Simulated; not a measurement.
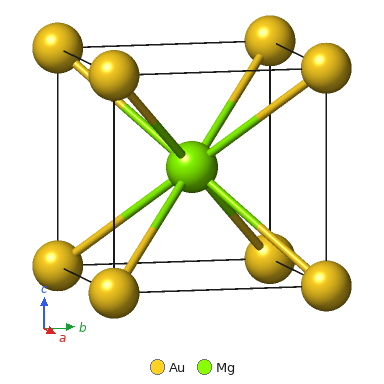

System: MgAu, space group Pm-3m (No. 221). The picture shows the conventional cell.

Starting cell:
```cif
data_structure
_symmetry_space_group_name_H-M 'P 1'
_symmetry_Int_Tables_number 1
_cell_length_a 3.2590
_cell_length_b 3.2590
_cell_length_c 3.2590
_cell_angle_alpha 90.000
_cell_angle_beta 90.000
_cell_angle_gamma 90.000
_cell_volume 34.61
loop_
_atom_site_label
_atom_site_type_symbol
_atom_site_fract_x
_atom_site_fract_y
_atom_site_fract_z
_atom_site_occupancy
Au1 Au 0.00000 0.00000 0.00000 1
Mg1 Mg 0.50000 0.50000 0.50000 1
```

How it was computed, with an electronic-structure code: plane-wave DFT, no spin polarisation; energies at scaled volumes of the given cell, shape and fractions fixed, counted from the fit's minimum, third-order Birch-Murnaghan fit. Level: PBEsol.

k mesh 8×8×8; occupations Fermi–Dirac; smearing width 0.05 eV; potentials built-in PAW; wave cutoff 420 eV; density cutoff 1680 eV.

Predict the energy and pressure against volume. The volume takes the values 16.27, 16.61, 16.96, 17.31, 17.65, 18.00, 18.35 Å³/atom.

A third-order Birch–Murnaghan fit gives V0 = 17.36 Å³/atom, B0 = 91.1 GPa and B′ = 5.0. The energy is 21.99 meV/atom at volume 16.27 Å³/atom and 14.38 meV/atom at 18.35 Å³/atom; the lowest computed point is at volume 17.31 Å³/atom (0.04 meV/atom), in a single well. The pressure falls from 6.92 GPa at volume 16.27 Å³/atom to −4.41 GPa at 18.35 Å³/atom, and changes sign near 17.36 Å³/atom.

```json
{"volume (Å³/atom)": "16.27", "energy (meV/atom)": "21.99", "pressure (GPa)": "6.92"}
{"volume (Å³/atom)": "16.61", "energy (meV/atom)": "9.79", "pressure (GPa)": "4.43"}
{"volume (Å³/atom)": "16.96", "energy (meV/atom)": "2.66", "pressure (GPa)": "2.22"}
{"volume (Å³/atom)": "17.31", "energy (meV/atom)": "0.04", "pressure (GPa)": "0.25"}
{"volume (Å³/atom)": "17.65", "energy (meV/atom)": "1.41", "pressure (GPa)": "-1.49"}
{"volume (Å³/atom)": "18.00", "energy (meV/atom)": "6.32", "pressure (GPa)": "-3.03"}
{"volume (Å³/atom)": "18.35", "energy (meV/atom)": "14.38", "pressure (GPa)": "-4.41"}
```

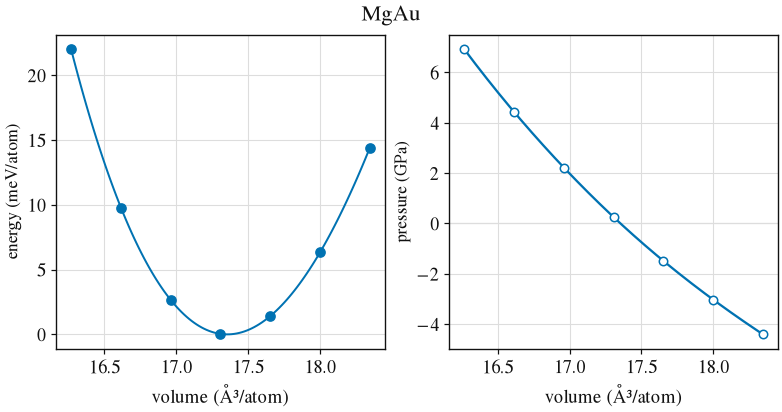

Keep in mind: spin-orbit coupling left out, heavy elements.

The PBEsol equation of state behind this (2 atoms in its input) took 7.1 s of wall time on 2 threads of Arm Neoverse V1. The host was shared, and the program was a development build.
